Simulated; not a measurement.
**Run report: Sn₄HO₈, nudged elastic band (part 2 of 2)**

The same run, continued: Sn₄HO₈ (defect cell, 13 atoms in the cell); DFT PBE, scalar-relativistic, plane waves, PAW, no spin polarisation; cutoff 420 eV, 3×3×3 k-mesh, Gaussian smearing of 0.02 eV. The structure derives from a Materials Project entry. It belongs to a series of runs on one base structure; here: climbing-image band for the jump of H by 0.71 A.

Geometry of the input (Å; fractional positions):
```
0.0000  4.8272  -3.2382
0.0000  -4.8272  -3.2382
-4.8272  0.0000  3.2382
Sn 0.2739  0.7582  0.5345
Sn 0.7410  0.2431  0.4866
Sn 0.0030  0.0090  0.0000
Sn 0.4886  0.4946  -0.0000
O  0.5718  0.7806  0.8548
O  0.0465  0.2999  0.8489
O  0.9600  0.6941  0.1567
O  0.4405  0.2229  0.1658
O  0.4753  0.1946  0.6745
O  -0.0226  0.6967  0.6745
O  0.5340  0.8052  0.3418
O  0.0343  0.3054  0.3419
H  0.9791  0.5472  1.0288
```

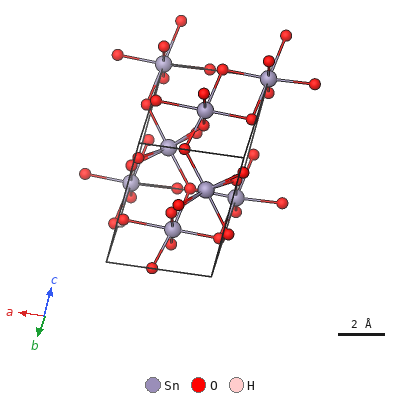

**Figure 1.** The input geometry (ball-and-stick view of the cell of the calculation, seen at an oblique angle; bonded neighbours outside the cell are drawn too). An atom can appear more than once, as a periodic image.

Log, continued:
```
NEB image 1
SCF 12 converged in 7 iterations: F = -28651.035423 eV  dr2 = 6.61e-8
NEB image 2
SCF 13 converged in 7 iterations: F = -28650.925216 eV  dr2 = 5.33e-8
NEB image 3
SCF 14 converged in 7 iterations: F = -28651.035423 eV  dr2 = 6.61e-8
NEB iter   4: max|band force component| = 2.215e-1 eV/Å  barrier→ = 0.1616 eV  barrier← = 0.1616 eV  CI = image 2  Δτ_max = 0.0066 Å  (21 SCF iters)
NEB image 1
iter 1 solved again at ethr=3.76e-7 eV; its pass at ethr=3.10e-3 eV (dr2=3.95e-4 eV) is discarded
SCF iter   1: F=—  HF=-28651.037378 eV  |F-HF|=—  |Δ(HF+E_count)|=         —  Δρ=7.42e-4  dr2=4.26e-4  ethr=3.76e-7  ⟨swp⟩=4.6  Hψ=3188  notcnv=0
preconditioner: auto → LDOS  [insulator: Δε(μ)=0.569 eV  Ē_g=19.513 eV  σ=0.020 eV  W_gap=0.75  n_scr=42 (ndim 8)  ℏωp=31.0 eV  f_vac=0.030  D(μ)=3.33/eV (n_scr^D=18)  ε∞_Penn≈3.5  β→1.0]
SCF iter   2: F=—  HF=-28651.037322 eV  |F-HF|=—  |Δ(HF+E_count)|=   5.60e-5  Δρ=3.09e-4  dr2=8.46e-5  ethr=3.76e-7  ⟨swp⟩=2.0  Hψ=1613  notcnv=0
SCF iter   3: F=—  HF=-28651.037300 eV  |F-HF|=—  |Δ(HF+E_count)|=   2.18e-5  Δρ=9.88e-5  dr2=1.43e-5  ethr=8.06e-8  ⟨swp⟩=2.0  Hψ=1660  notcnv=0
SCF iter   4: F=—  HF=-28651.037297 eV  |F-HF|=—  |Δ(HF+E_count)|=   3.31e-6  Δρ=4.06e-5  dr2=2.41e-6  ethr=1.36e-8  ⟨swp⟩=2.0  Hψ=1647  notcnv=0
SCF iter   5: F=—  HF=-28651.037297 eV  |F-HF|=—  |Δ(HF+E_count)|=   4.32e-7  Δρ=1.72e-5  dr2=3.29e-7  ethr=2.30e-9  ⟨swp⟩=2.3  Hψ=1425  notcnv=0
SCF iter   6: F=-28651.037296 eV  HF=-28651.037296 eV  |F-HF|=1.55e-8  |Δ(HF+E_count)|=   5.21e-8  Δρ=4.20e-6  dr2=2.14e-8  ethr=9.52e-11  ⟨swp⟩=5.4  Hψ=3157  notcnv=0
SCF 15 converged in 6 iterations: F = -28651.037296 eV  dr2 = 2.14e-8
NEB image 2
iter 1 solved again at ethr=1.78e-7 eV; its pass at ethr=3.10e-3 eV (dr2=1.86e-4 eV) is discarded
SCF iter   1: F=—  HF=-28650.925875 eV  |F-HF|=—  |Δ(HF+E_count)|=         —  Δρ=5.00e-4  dr2=1.95e-4  ethr=1.78e-7  ⟨swp⟩=4.2  Hψ=3151  notcnv=0
preconditioner: auto → LDOS  [insulator: Δε(μ)=0.556 eV  Ē_g=19.468 eV  σ=0.020 eV  W_gap=0.75  n_scr=42 (ndim 8)  ℏωp=31.0 eV  f_vac=0.030  D(μ)=3.33/eV (n_scr^D=18)  ε∞_Penn≈3.5  β→1.0]
SCF iter   2: F=—  HF=-28650.925857 eV  |F-HF|=—  |Δ(HF+E_count)|=   1.77e-5  Δρ=2.10e-4  dr2=4.58e-5  ethr=1.78e-7  ⟨swp⟩=2.0  Hψ=1645  notcnv=0
SCF iter   3: F=—  HF=-28650.925847 eV  |F-HF|=—  |Δ(HF+E_count)|=   1.07e-5  Δρ=5.89e-5  dr2=5.83e-6  ethr=4.36e-8  ⟨swp⟩=2.0  Hψ=1655  notcnv=0
SCF iter   4: F=—  HF=-28650.925845 eV  |F-HF|=—  |Δ(HF+E_count)|=   1.46e-6  Δρ=2.30e-5  dr2=8.43e-7  ethr=5.55e-9  ⟨swp⟩=2.0  Hψ=1638  notcnv=0
SCF iter   5: F=—  HF=-28650.925845 eV  |F-HF|=—  |Δ(HF+E_count)|=   1.34e-7  Δρ=1.03e-5  dr2=1.18e-7  ethr=8.03e-10  ⟨swp⟩=2.0  Hψ=1184  notcnv=0
SCF iter   6: F=-28650.925845 eV  HF=-28650.925845 eV  |F-HF|=5.09e-9  |Δ(HF+E_count)|=   1.72e-8  Δρ=2.18e-6  dr2=6.94e-9  ethr=9.52e-11  ⟨swp⟩=4.9  Hψ=2899  notcnv=0
SCF 16 converged in 6 iterations: F = -28650.925845 eV  dr2 = 6.94e-9
NEB image 3
iter 1 solved again at ethr=3.76e-7 eV; its pass at ethr=3.10e-3 eV (dr2=3.95e-4 eV) is discarded
SCF iter   1: F=—  HF=-28651.037378 eV  |F-HF|=—  |Δ(HF+E_count)|=         —  Δρ=7.42e-4  dr2=4.26e-4  ethr=3.76e-7  ⟨swp⟩=4.6  Hψ=3187  notcnv=0
SCF iter   2: F=—  HF=-28651.037322 eV  |F-HF|=—  |Δ(HF+E_count)|=   5.62e-5  Δρ=3.09e-4  dr2=8.46e-5  ethr=3.76e-7  ⟨swp⟩=2.0  Hψ=1613  notcnv=0
SCF iter   3: F=—  HF=-28651.037300 eV  |F-HF|=—  |Δ(HF+E_count)|=   2.19e-5  Δρ=9.88e-5  dr2=1.43e-5  ethr=8.06e-8  ⟨swp⟩=2.0  Hψ=1660  notcnv=0
SCF iter   4: F=—  HF=-28651.037297 eV  |F-HF|=—  |Δ(HF+E_count)|=   3.30e-6  Δρ=4.06e-5  dr2=2.41e-6  ethr=1.36e-8  ⟨swp⟩=2.0  Hψ=1647  notcnv=0
SCF iter   5: F=—  HF=-28651.037297 eV  |F-HF|=—  |Δ(HF+E_count)|=   4.31e-7  Δρ=1.72e-5  dr2=3.29e-7  ethr=2.30e-9  ⟨swp⟩=2.3  Hψ=1425  notcnv=0
SCF iter   6: F=-28651.037296 eV  HF=-28651.037296 eV  |F-HF|=1.55e-8  |Δ(HF+E_count)|=   5.22e-8  Δρ=4.20e-6  dr2=2.14e-8  ethr=9.52e-11  ⟨swp⟩=5.4  Hψ=3157  notcnv=0
SCF 17 converged in 6 iterations: F = -28651.037296 eV  dr2 = 2.14e-8
NEB image 1
NSCF: frozen V_eff on 14 k-points
NEB image 3
NSCF: frozen V_eff on 14 k-points
NEB image 2
NSCF: frozen V_eff on 14 k-points
the search or the solves at the SCF's close seem to have found levels that the self-consistency loop had missed (the run counts 1). By its estimate they hold under 1e-12 electrons; where the run keeps them, the occupations were computed again with them
NEB iter   5: max|band force component| = 4.593e-2 eV/Å  barrier→ = 0.1609 eV  barrier← = 0.1609 eV  CI = image 2  Δτ_max = 0.0000 Å  (18 SCF iters)
```

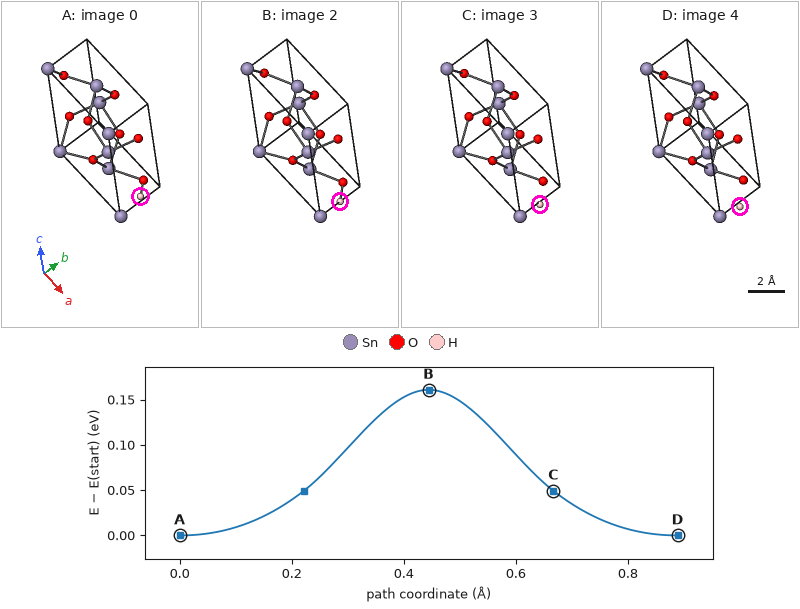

**Figure 2.** Images of the last band (counted from 0; ball-and-stick, simulation cell, seen slightly off an axis), with the moving atom and its periodic copies ringed, above the energy along the path; the line is a cubic interpolation that uses the forces. The highest image is number 2, 0.161 eV above the start and 0.161 eV above the end (the climbing image); start and end have the same energy. The path is 0.89 Å long, and H13 moves most (0.71 Å). The band converged in 5 iterations.

```
SCF converged after 6 iterations
Free energy (F): -28650.925845 eV
Harris-Foulkes:  -28650.925845 eV  (|F-HF|=5.09e-9)
Internal energy: -28650.925179 eV  (E = F + TS)
E sigma→0 (E₀):  -28650.925512 eV
Entropy (-TS):   -0.000666 eV (-0.051 meV/atom)
Fermi energy:    12.180733 eV
--- Per-component energies (eV) ---
  E_band       = -277.023087
  E_kinetic    = 2174.927608
  E_local      = -5770.653489  (includes V_loc(G=0)·N_el)
  E_nonlocal   = 266.684172
  E_hartree    = 2979.057339
  E_xc         = -2121.746396
  E_vxc        = -1142.320353  (∫ρ·V_xc dr)
  E_paw        = -17847.182292  (= ΣΔE_a)
  E_vpaw       = -1763.794512  (= ΣTr[D̂ρ^β])
  E_aug_tail   = 0.018559  (compensation charges beyond the density's cutoff)
  E_ewald      = -8332.030680
  E_smearing   = -0.000666  (= −TS)
  E_closure    = -0.000000  (closes the sum)
  Σ components = -28650.925845   (vs F -28650.925845, Δ=0.00e0)
--- Forces (eV/Å), atoms counted from 1 ---
  atom   1  Sn     0.01086930    -0.01634003     0.00000226
  atom   2  Sn    -0.01086913     0.01634029    -0.00000236
  atom   3  Sn    -0.00000001    -0.00000013    -0.00000002
  atom   4  Sn     0.00000004    -0.00000020    -0.00000001
  atom   5  O     -0.01428171     0.00697226    -0.00000404
  atom   6  O      0.00383688    -0.01183136     0.00000104
  atom   7  O     -0.00383704     0.01183161    -0.00000103
  atom   8  O      0.01428161    -0.00697218     0.00000406
  atom   9  O      0.00591009    -0.00063686    -0.00018677
  atom  10  O      0.00591645    -0.00063292     0.00018676
  atom  11  O     -0.00591001     0.00063688     0.00018686
  atom  12  O     -0.00591642     0.00063290    -0.00018681
  atom  13  H     -0.00000005    -0.00000008     0.00000002
  max |Σ_I F_I| component: 1.71e-7 eV/Å
--- Band table (eV; the first three rows and the last of 14) ---
  k-point 0: bands = ["-11.9571", "-11.7306", "-11.5397", "-11.2841", "-11.2327", "-11.2039", "-11.0829", "-11.0420", "-11.0238", "-10.9496", "-10.9285", "-10.9209", "-10.8998", "-10.8950", "-10.8408", "-10.8341", "-10.8121", "-10.8080", "-10.7546", "-10.7160", "-9.9289", "-8.2534", "-8.0688", "-7.7837", "-7.6910", "-7.6567", "-6.6366", "-6.4440", "0.9105", "1.3888", "1.4703", "2.9140", "4.0322", "4.3532", "4.7100", "5.2574", "5.5882", "6.2255", "6.2623", "6.6821", "6.6877", "6.7645", "7.1210", "7.3503", "7.5074", "7.6557", "7.9662", "8.1362", "8.1504", "8.4002", "8.4364", "8.4591", "9.5425", "12.9769", "13.1725", "14.3844", "14.9588", "15.1539", "17.1278", "17.3476", "18.5021", "18.5309", "18.8871", "19.0344", "19.4364", "19.5770"]
  k-point 1: bands = ["-11.9649", "-11.6942", "-11.6909", "-11.3554", "-11.1134", "-11.0819", "-11.0741", "-11.0376", "-11.0174", "-10.9497", "-10.9216", "-10.9172", "-10.9172", "-10.8952", "-10.8536", "-10.8237", "-10.8234", "-10.8113", "-10.7595", "-10.7131", "-9.6357", "-8.5851", "-8.3521", "-7.9209", "-7.6078", "-7.4654", "-6.6567", "-6.4668", "1.4861", "2.1157", "2.1286", "3.0046", "3.9489", "4.1655", "4.4636", "4.8898", "5.0855", "5.2501", "5.6402", "6.5920", "6.6307", "6.7815", "7.0416", "7.3819", "7.4858", "7.6005", "7.6226", "7.9256", "7.9872", "8.1007", "8.2126", "8.3969", "11.5425", "13.7121", "13.8964", "14.1712", "15.6826", "16.0487", "16.6424", "17.0490", "18.2653", "18.3770", "18.9239", "19.3985", "19.5495", "19.9469"]
  k-point 2: bands = ["-11.7942", "-11.6015", "-11.5847", "-11.3768", "-11.2583", "-11.2252", "-11.1085", "-11.0880", "-11.0005", "-10.9791", "-10.9668", "-10.9552", "-10.9099", "-10.8875", "-10.8668", "-10.8185", "-10.8097", "-10.8083", "-10.7888", "-10.7556", "-9.6143", "-8.5541", "-8.0458", "-7.8138", "-7.7546", "-7.5229", "-6.6384", "-6.5944", "1.3612", "1.7925", "2.2354", "2.9608", "4.2343", "4.6484", "4.8584", "4.9758", "5.0979", "5.4637", "5.5649", "6.0676", "6.1931", "6.6144", "6.8229", "7.2342", "7.4237", "7.7234", "7.8167", "7.8277", "8.1281", "8.2612", "8.3635", "8.4727", "11.6332", "13.3934", "13.6323", "14.3600", "15.9277", "16.3570", "16.6744", "17.4872", "17.6137", "18.3038", "18.5119", "18.9043", "19.5210", "19.7309"]
  k-point 13: bands = ["-11.8881", "-11.6830", "-11.5698", "-11.4546", "-11.2646", "-11.1019", "-11.0850", "-11.0646", "-11.0060", "-10.9476", "-10.9190", "-10.9173", "-10.9105", "-10.8983", "-10.8525", "-10.8300", "-10.8249", "-10.8112", "-10.7544", "-10.7186", "-9.3469", "-8.6570", "-8.2329", "-8.0187", "-7.8397", "-7.3431", "-6.9319", "-6.3908", "1.8865", "2.3799", "2.3842", "2.7376", "3.9354", "4.2672", "4.6643", "4.7027", "5.0067", "5.8445", "5.9187", "6.1243", "6.4367", "6.5324", "6.7242", "7.1506", "7.1910", "7.5539", "7.6541", "7.7933", "7.9437", "7.9707", "8.2323", "8.4237", "12.4811", "13.2109", "14.1226", "14.1753", "15.5298", "15.7470", "16.6628", "17.2423", "18.4224", "18.5937", "19.0027", "19.0956", "19.4946", "20.4215"]
this run last wrote the band of iteration 5 to [file]
--- NEB band (5 images, 5 band iterations, 127 SCF iterations) ---
  forward barrier  = 0.160948 eV
  backward barrier = 0.160948 eV
  lagrangian_above_aufbau_ev (what the smearing adds, to first order; not taken off the barriers): saddle image -0.000666 eV, end points -0.000666 and -0.000666 eV
  climbing image's point = of an order that was not read
  energies are F+E_penalty+E_count in eV, relative to image 0
  image     s (Å)  Δ vs image 0  max|band force component| (eV/Å)
      0    0.0000      0.000000                                 —
      1    0.2222      0.049496                          4.593e-2
  *   2    0.4444      0.160948                          1.634e-2
      3    0.6667      0.049496                          4.593e-2
      4    0.8889     -0.000000                                 —
  climbing-image geometry (image 2):
  cell:  # Å, volume = 150.9093 Å³
    - [0.0, 4.8271903414, -3.2381522502]
    - [0.0, -4.8271903414, -3.2381522502]
    - [-4.8271903414, 0.0, 3.2381522502]
  atoms:
    - { symbol: Sn, position: [0.2648904739637927, 0.7540890184613863, 0.518979484465414] }
    - { symbol: Sn, position: [0.7351095259743374, 0.2459109818780654, 0.48102051740836] }
    - { symbol: Sn, position: [1.5170812281873782e-9, 1.7705833454793893e-10, 1.3553967711902922e-9] }
    - { symbol: Sn, position: [0.49999999878610735, 0.4999999992801898, -7.146485899552288e-10] }
    - { symbol: O, position: [0.5652471479130108, 0.7794099082686183, 0.8446571756189604] }
    - { symbol: O, position: [0.042194552152596654, 0.3225511959964172, 0.8647456859391478] }
    - { symbol: O, position: [0.9578054473483354, 0.677448803179979, 0.13525431212180633] }
    - { symbol: O, position: [0.43475285294666965, 0.2205900907378887, 0.1553428228461087] }
    - { symbol: O, position: [0.4601049274233498, 0.19017406278502785, 0.6591586488841875] }
    - { symbol: O, position: [-0.03101531449305821, 0.6990537937224685, 0.6591588137467621] }
    - { symbol: O, position: [0.5398950723353677, 0.8098259375948518, 0.3408413506854514] }
    - { symbol: O, position: [0.031015314766616522, 0.3009462060219038, 0.3408411869274191] }
    - { symbol: H, position: [0.9999999993657924, 0.5000000018961448, 1.0000000007156344] }
```

The last band as extended XYZ (Å, eV, eV/Å):
```
13
Lattice="0.0000 4.8272 -3.2382 0.0000 -4.8272 -3.2382 -4.8272 0.0000 3.2382" Properties=species:S:1:pos:R:3:forces:R:3 image=0 energy=-28651.08679
Sn   -2.5803   -2.3380   -1.6111    0.0030   0.0014  -0.0005
Sn   -2.3489    2.4036   -1.6111   -0.0003  -0.0016   0.0000
Sn   -0.0001   -0.0289   -0.0385   -0.0008   0.0000   0.0006
Sn    0.0001   -0.0293   -3.1838   -0.0011   0.0015   0.0003
O    -4.1263   -1.0077   -1.6113   -0.0004  -0.0004  -0.0001
O    -4.0976   -1.2230    1.6271   -0.0013  -0.0022  -0.0001
O    -0.7563    1.2837   -4.8491   -0.0002   0.0005  -0.0004
O    -0.8002    1.0502   -1.6113    0.0002  -0.0006  -0.0001
O    -3.2558    1.3551    0.0146   -0.0014   0.0001  -0.0007
O    -3.2560   -3.4720    0.0013   -0.0014   0.0001   0.0007
O    -1.6501   -1.3090   -3.2296    0.0016  -0.0001   0.0016
O    -1.6503   -1.3088    0.0073    0.0012  -0.0007  -0.0014
H    -4.9662    2.0846   -1.6110    0.0009   0.0020   0.0001
13
Lattice="0.0000 4.8272 -3.2382 0.0000 -4.8272 -3.2382 -4.8272 0.0000 3.2382" Properties=species:S:1:pos:R:3:forces:R:3 image=1 energy=-28651.03730
Sn   -2.5420   -2.3465   -1.6151   -0.0255   0.0275   0.0000
Sn   -2.3449    2.3800   -1.6151   -0.0122   0.0472   0.0000
Sn    0.0029   -0.0193   -0.0247    0.0490  -0.0460  -0.0771
Sn    0.0030   -0.0193   -3.2055    0.0490  -0.0459   0.0771
O    -4.1069   -1.0234   -1.6151   -0.0303   0.0364   0.0000
O    -4.1410   -1.2834    1.6231    0.1172   0.1922   0.0000
O    -0.6793    1.3537   -4.8533    0.0000   0.0585   0.0000
O    -0.7776    1.0430   -1.6151   -0.0067   0.0274   0.0000
O    -3.2076    1.3171    0.0283   -0.0037   0.0430  -0.0177
O    -3.2076   -3.5101   -0.0204   -0.0037   0.0430   0.0177
O    -1.6553   -1.3015   -3.2542    0.0206   0.0162   0.0201
O    -1.6553   -1.3015    0.0240    0.0206   0.0162  -0.0201
H    -4.9137    2.2347   -1.6151   -0.1743  -0.4156   0.0000
13
Lattice="0.0000 4.8272 -3.2382 0.0000 -4.8272 -3.2382 -4.8272 0.0000 3.2382" Properties=species:S:1:pos:R:3:forces:R:3 image=2 energy=-28650.92585
Sn   -2.5052   -2.3615   -1.6191    0.0109  -0.0163   0.0000
Sn   -2.3220    2.3615   -1.6191   -0.0109   0.0163   0.0000
Sn    0.0000    0.0000    0.0000    0.0000   0.0000   0.0000
Sn    0.0000    0.0000   -3.2382    0.0000   0.0000   0.0000
O    -4.0773   -1.0338   -1.6191   -0.0143   0.0070   0.0000
O    -4.1743   -1.3533    1.6191    0.0038  -0.0118   0.0000
O    -0.6529    1.3533   -4.8572   -0.0038   0.0118   0.0000
O    -0.7499    1.0338   -1.6191    0.0143  -0.0070   0.0000
O    -3.1819    1.3030    0.0288    0.0059  -0.0006  -0.0002
O    -3.1819   -3.5242   -0.0288    0.0059  -0.0006   0.0002
O    -1.6453   -1.3030   -3.2669   -0.0059   0.0006   0.0002
O    -1.6453   -1.3030    0.0288   -0.0059   0.0006  -0.0002
H    -4.8272    2.4136   -1.6191    0.0000   0.0000   0.0000
13
Lattice="0.0000 4.8272 -3.2382 0.0000 -4.8272 -3.2382 -4.8272 0.0000 3.2382" Properties=species:S:1:pos:R:3:forces:R:3 image=3 energy=-28651.03730
Sn   -2.4822   -2.3800   -1.6230    0.0122  -0.0472   0.0000
Sn   -2.2852    2.3465   -1.6230    0.0255  -0.0275   0.0000
Sn   -0.0029    0.0193    0.0247   -0.0490   0.0460   0.0771
Sn   -0.0030    0.0193   -3.2708   -0.0490   0.0459  -0.0771
O    -4.0496   -1.0430   -1.6230    0.0067  -0.0274   0.0000
O    -4.1479   -1.3537    1.6151    0.0000  -0.0585   0.0000
O    -0.6862    1.2834   -4.8612   -0.1172  -0.1922   0.0000
O    -0.7203    1.0234   -1.6230    0.0303  -0.0364   0.0000
O    -3.1719    1.3015    0.0160   -0.0206  -0.0162  -0.0201
O    -3.1719   -3.5257   -0.0240   -0.0206  -0.0162   0.0201
O    -1.6196   -1.3171   -3.2665    0.0037  -0.0430   0.0177
O    -1.6196   -1.3171    0.0204    0.0037  -0.0430  -0.0177
H    -4.7407    2.5925   -1.6231    0.1743   0.4156   0.0000
13
Lattice="0.0000 4.8272 -3.2382 0.0000 -4.8272 -3.2382 -4.8272 0.0000 3.2382" Properties=species:S:1:pos:R:3:forces:R:3 image=4 energy=-28651.08679
Sn   -2.4783   -2.4036   -1.6270    0.0003   0.0016   0.0000
Sn   -2.2469    2.3380   -1.6270   -0.0030  -0.0014   0.0005
Sn    0.0001    0.0289    0.0385    0.0008   0.0000  -0.0006
Sn   -0.0001    0.0293   -3.2925    0.0011  -0.0015  -0.0003
O    -4.0270   -1.0502   -1.6269   -0.0002   0.0006   0.0001
O    -4.0709   -1.2837    1.6110    0.0002  -0.0005   0.0004
O    -0.7296    1.2230   -4.8653    0.0013   0.0022   0.0001
O    -0.7009    1.0077   -1.6269    0.0004   0.0004   0.0001
O    -3.1771    1.3090   -0.0086   -0.0016   0.0001  -0.0016
O    -3.1769   -3.5184   -0.0073   -0.0012   0.0007   0.0014
O    -1.5714   -1.3551   -3.2527    0.0014  -0.0001   0.0007
O    -1.5712   -1.3552   -0.0013    0.0014  -0.0001  -0.0007
H    -4.6882    2.7425   -1.6272   -0.0009  -0.0020  -0.0001
```

Results in brief:

```json
{"quantity": "outcome", "value": "converged"}
{"quantity": "highest image above the start", "value": "0.161 eV"}
{"quantity": "highest image above the end", "value": "0.161 eV"}
{"quantity": "electrons treated", "value": "105"}
{"quantity": "hardware", "value": "4 threads of Intel Xeon @ 2.50GHz (Skylake/Cascade Lake), 32 GiB of memory available, shared host"}
{"quantity": "wall time", "value": "1.9 min (CPU time 5.7 min)"}
{"quantity": "peak memory", "value": "0.99 GiB"}
```

The cell holds an odd number of electrons but the run has no spin polarisation. The order of the saddle point was not checked.
